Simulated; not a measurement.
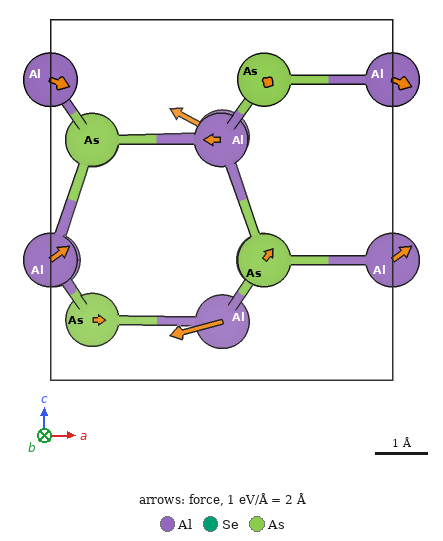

Starting geometry of a defect cell of composition Al$_{8}$As$_{7}$Se (cell charge +1) (coarse preliminary run) with the computed forces as orange arrows. Style: ball-and-stick. Shown: the cell of the calculation, along the b axis.

Case: Se on a As site (b), charge +1, atoms relaxed at the host's cell.

Level of theory: DFT PBE, scalar-relativistic, plane waves, PAW.

Input
```yaml
crystal:
  lattice:
    - [0.0, 0.0, -6.6411715278]
    - [-8.0833077111, 0.0, 0.0]
    - [4.0416538556, 7.0003498244, 0.0]
  atoms:
    - { symbol: Al, position: [1.0077901011, 0.6666666667, 0.3333333333] }
    - { symbol: Al, position: [0.9993679098, 0.1666379139, 0.3332758279] }
    - { symbol: Al, position: [0.9993679098, 0.6667241721, 0.8333620861] }
    - { symbol: Al, position: [0.9993679098, 0.1666379139, 0.8333620861] }
    - { symbol: Al, position: [0.5019952314, 0.3248160186, 0.1624080093] }
    - { symbol: Al, position: [0.5019952314, 0.8375919907, 0.1624080093] }
    - { symbol: Al, position: [0.4982139675, 0.3333333333, 0.6666666667] }
    - { symbol: Al, position: [0.5019952314, 0.8375919907, 0.6751839814] }
    - { symbol: Se, position: [0.6217180771, 0.6666666667, 0.3333333333] }
    - { symbol: As, position: [0.624248858, 0.1664410602, 0.3328821204] }
    - { symbol: As, position: [0.624248858, 0.6671178796, 0.8335589398] }
    - { symbol: As, position: [0.624248858, 0.1664410602, 0.8335589398] }
    - { symbol: As, position: [0.1220715829, 0.3347776241, 0.167388812] }
    - { symbol: As, position: [0.1220715829, 0.832611188, 0.167388812] }
    - { symbol: As, position: [0.1212271079, 0.3333333333, 0.6666666667] }
    - { symbol: As, position: [0.1220715829, 0.832611188, 0.6652223759] }
  host:
    lattice:
      - [4.0416538556, 0.0, 0.0]
      - [-2.0208269278, 3.5001749122, 0.0]
      - [0.0, 0.0, 6.6411715278]
    atoms:
      - { symbol: Al, position: [0.3333333333, 0.6666666667, 0.0006951207] }
      - { symbol: Al, position: [0.6666666667, 0.3333333333, 0.5006951207] }
      - { symbol: As, position: [0.3333333333, 0.6666666667, 0.3753048793] }
      - { symbol: As, position: [0.6666666667, 0.3333333333, 0.8753048793] }
total_charge: 1
basis:
  ecutwfc: 420
  xc_grid: 2
kpoints:
  mp_grid: { grid: [1, 1, 1], shift: [0.0, 0.0, 0.0] }
hamiltonian:
  xc: pbe
scf:
  occupations: { method: gaussian, width: 0.01 }
output:
  forces: true
  stress: false
  eigenvalues: true
  charged_corrections:
    defect_position: [0.62469512, 0.66666667, 0.33333333]
    epsilon: [[11.2462, 0.0, 0.0], [0.0, 11.2462, 0.0], [0.0, 0.0, 12.0316]]
relax:
  adjacent_minimum: "off"
  f_tol: 0.025
  max_steps: 45
```

Run as
```bash
dft run input.yaml --threads 4 --pin off --max-ram 8192MiB --backend cpu --events-out ev --progress --plain --runs-dir out
```

Question: What follows when this structure is relaxed?

Answer: It isn't relaxed: the largest force vector, on Al atoms, is 0.59 eV/Å. The atoms end up moving mostly along the starting forces (cosine between the two patterns 0.95). The largest moves, 0.056 Å, are those of Al5, Al6 and Al8. Al6 goes roughly along [−3 1 −1]. By element the largest moves are Al 0.056 Å, Se 0.038 Å, As 0.012 Å. The cell doesn't change. Among the contacts that change: Al5–Se9 2.522 → 2.576 Å, Al5–As13 2.524 → 2.475 Å, Al2–As15 2.470 → 2.453 Å, Al7–As15 2.504 → 2.487 Å. Among the angles between lasting bonds that change: Al5–As10–Al6 107.5° → 105.0°, Se9–Al6–As10 109.0° → 106.9°. Over 2 geometry steps the energy falls by 72.8 meV per cell of the calculation. The largest force component goes from 0.52 to 0.021 eV/Å.

Limits of the set-up: the periodic images lie only 6.6 Å apart, so the values are limited by the cell's size; the cell is charged, on a uniform background, and energies carry no finite-size correction.

Cost: the PBE relaxation behind this (16 atoms in its input) took 2.6 s on 4 threads of Arm Neoverse V2, with a peak memory of 0.5 GiB. The machine was shared, and the program was a development build.
